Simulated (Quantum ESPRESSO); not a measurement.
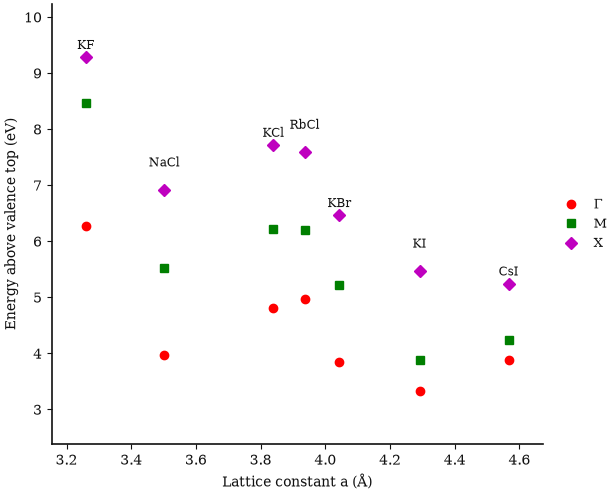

Lowest conduction level at each named k point, counted from the valence-band top at M, for seven CsCl-type crystals against the lattice constant, each in its database cell. All by Quantum ESPRESSO with PBE, without spin-orbit coupling, no moments; potentials: SSSP 1.3 efficiency PBE (KF, NaCl, KI and CsI); SG15 PBE 1.2 (KCl and KBr); PseudoDojo 0.5 SR PBE standard (RbCl).

**Does the value at Γ follow the lattice constant?**

Loosely: it tends to fall by about 1.6 eV per Å (correlation −0.71). That rests on KF alone: without it the correlation is −0.41. More than one element changes from compound to compound, so size isn't the only cause. The lowest value is 3.33 eV (KI) and the highest 6.27 eV (KF).

**With the valence top at M, which of these have their lowest conduction level there too?**

Not one of them; KF has it at Γ, NaCl has it at Γ, KCl has it at Γ, RbCl has it at Γ, KBr has it at Γ, KI has it at Γ and CsI has it at Γ.

| compound | a (Å) | k mesh | Γ (eV) | M (eV) | X (eV) |
| --- | --- | --- | --- | --- | --- |
| KF | 3.259 | 8×8×8 | 6.27 | 8.47 | 9.28 |
| NaCl | 3.502 | 8×8×8 | 3.98 | 5.53 | 6.91 |
| KCl | 3.839 | 6×6×6 | 4.80 | 6.22 | 7.72 |
| RbCl | 3.936 | 6×6×6 | 4.97 | 6.21 | 7.59 |
| KBr | 4.043 | 6×6×6 | 3.85 | 5.22 | 6.46 |
| KI | 4.291 | 6×6×6 | 3.33 | 3.89 | 5.47 |
| CsI | 4.567 | 6×6×6 | 3.89 | 4.24 | 5.24 |

LDA, GGA and most meta-GGA functionals understate gaps. Spin-orbit coupling is left out, which matters for Cs, I and Br. The usual form of KF is rocksalt. The usual form of NaCl is rocksalt. KCl: this potential file gives levels or pressures that part from those of other sets. The usual form of KCl is rocksalt. The usual form of RbCl is rocksalt. The usual form of KBr is rocksalt. The usual form of KI is rocksalt. The cells aren't all at rest for this functional, so they lie at different pressures.

Timing: 7 timed runs behind this (PBE single point; inputs of 2 atoms) took 11 to 61 s of wall time each (median 29 s), on 1 to 4 threads or MPI ranks of various AMD EPYC, Arm Neoverse and Intel Xeon processors. Launch command of the longest: `OMP_NUM_THREADS=2 pw.x -in pw.in > pw.out`. The hosts were shared with other jobs, which can slow a run. Quantum ESPRESSO was version 7.5.
